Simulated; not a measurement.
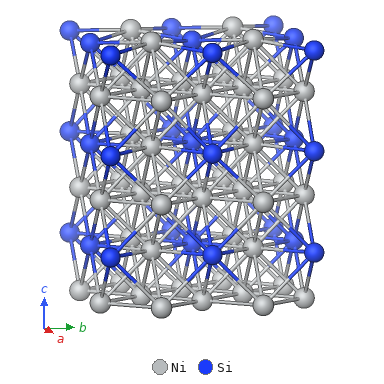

System: F on a slab of content SiNi₃. The picture shows the clean slab (repeated in the plane, vacuum cut away).

The given structure:
```
CELL_PARAMETERS angstrom
3.46120 0.00000 0.00000
0.00000 3.46120 0.00000
0.00000 0.00000 25.65310
ATOMIC_POSITIONS crystal
Ni 0.00000 0.50000 0.33134
Ni 0.50000 0.00000 0.33134
Si 0.00000 0.00000 0.39881
Ni 0.50000 0.50000 0.39881
Ni 0.00000 0.50000 0.46627
Ni 0.50000 0.00000 0.46627
Si 0.00000 0.00000 0.53151
Ni 0.50000 0.50000 0.53490
Ni 0.00000 0.50000 0.60186
Ni 0.50000 0.00000 0.60186
Si 0.00000 0.00000 0.66342
Ni 0.50000 0.50000 0.67109
```

Input of one of the runs behind the figure:
```
crystal:
  lattice:
    - [3.4612457561, 0.0, 0.0]
    - [0.0, 3.4612457561, 0.0]
    - [0.0, 0.0, 27.6531143902]
  atoms:
    - { symbol: Ni, position: [0.0, 0.5, 0.3073794829] }
    - { symbol: Ni, position: [0.5, 0.0, 0.3073794829] }
    - { symbol: Si, position: [0.0, 0.0, 0.3699627729] }
    - { symbol: Ni, position: [0.5, 0.5, 0.3699627729] }
    - { symbol: Ni, position: [0.0, 0.5, 0.4325460629] }
    - { symbol: Ni, position: [0.5, 0.0, 0.4325460629] }
    - { symbol: Si, position: [0.0, 0.0, 0.4930659245] }
    - { symbol: Ni, position: [0.5, 0.5, 0.4962102221] }
    - { symbol: Ni, position: [0.0, 0.5, 0.5583273396] }
    - { symbol: Ni, position: [0.5, 0.0, 0.5583273396] }
    - { symbol: Si, position: [0.0, 0.0, 0.6154367859] }
    - { symbol: Ni, position: [0.5, 0.5, 0.6225578043] }
    - { symbol: F, position: [0.5, 0.5, 0.6883731759] }
basis:
  ecutwfc: 420
kpoints:
  mp_grid: { grid: [8, 8, 1] }
hamiltonian:
  xc: pbesol
scf:
  occupations: { method: gaussian, width: 0.1 }
output:
  forces: true
  eigenvalues: true
  write_density: true
  write_potential: true
  elf: true
  volumetric_format: npy
relax:
  adjacent_minimum: "off"
  f_tol: 0.03
  max_steps: 70
  constraints: [{ sites: [0, 1, 2, 3, 4, 5] }]
efield:
  axis: 3
  dipole_correction: true
  ramp_width: 0.04
```

Launched with:
```bash
dft run input.yaml --threads 4 --pin off --max-ram 10240MiB --backend cpu --events-out ev --progress --plain --runs-dir out
```

Method: adsorption at several starting sites on a slab cut from the named crystal, one adsorbate a surface cell, the lower planes held, the adsorption energy counts from the clean slab and the free, spin-polarised adsorbate, negative where bound, plane waves with PAW datasets, Γ-centred k mesh. Level: PBEsol, no spin polarisation.

- crystal formula: SiNi3
- crystal space group number: 221
- Miller index h: 1
- Miller index k: 0
- Miller index l: 0
- top plane: SiNi
- bottom plane: Ni
- planes: 6
- surface cell: (1, 1)
- slab thickness as cut: 8.65 Å
- vacuum: 17 Å
- surface area: 11.98 Å²
- wave cutoff: 420 eV
- k mesh: 8×8×1
- occupations: Gaussian
- smearing width: 0.1 eV
- boundary: dipole corrected
- adsorbate: F

Sites are named by a rule of distances and placed in fractions of the cell vectors a and b; the slab's top layers relax too; key: 1 = top site at (0.50, 0.50); 2 = bridge site at (0.25, 0.75).

What does the calculation give for the adsorption energy of each starting site?

The adsorbate slid sideways from no. 2 (by 1.2 Å). Among these starts the lowest is no. 2, at −4.916 eV; no. 1 is 1.145 eV higher.

```json
{"starting site": "no. 1", "adsorption energy (eV)": "-3.771", "height over highest slab atom (Å)": "1.760", "lateral move (Å)": "0.00", "dipole change (e Å)": "-0.277"}
{"starting site": "no. 2", "adsorption energy (eV)": "-4.916", "height over highest slab atom (Å)": "1.643", "lateral move (Å)": "1.22", "dipole change (e Å)": "-0.114"}
```

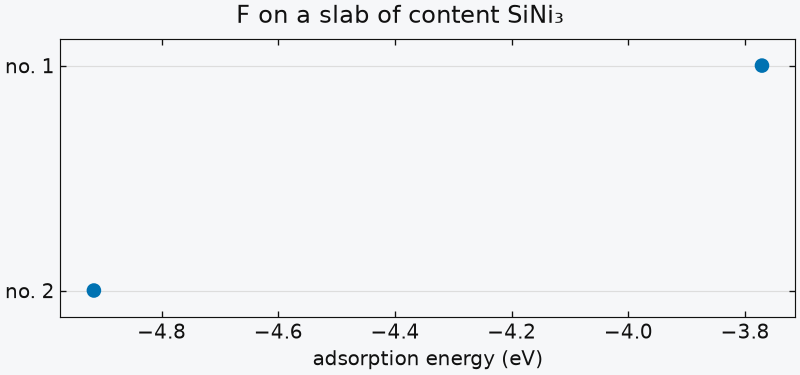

Caveats: no spin polarisation, a magnetic state may lie lower; xc potential rough in thin density.

Timing: 3 timed runs behind this (PBEsol relaxation; inputs of 12 to 13 atoms) took 94 s to 7.5 min of wall time each, on 4 threads of Arm Neoverse V1. The hosts were shared, and the program was a development build.
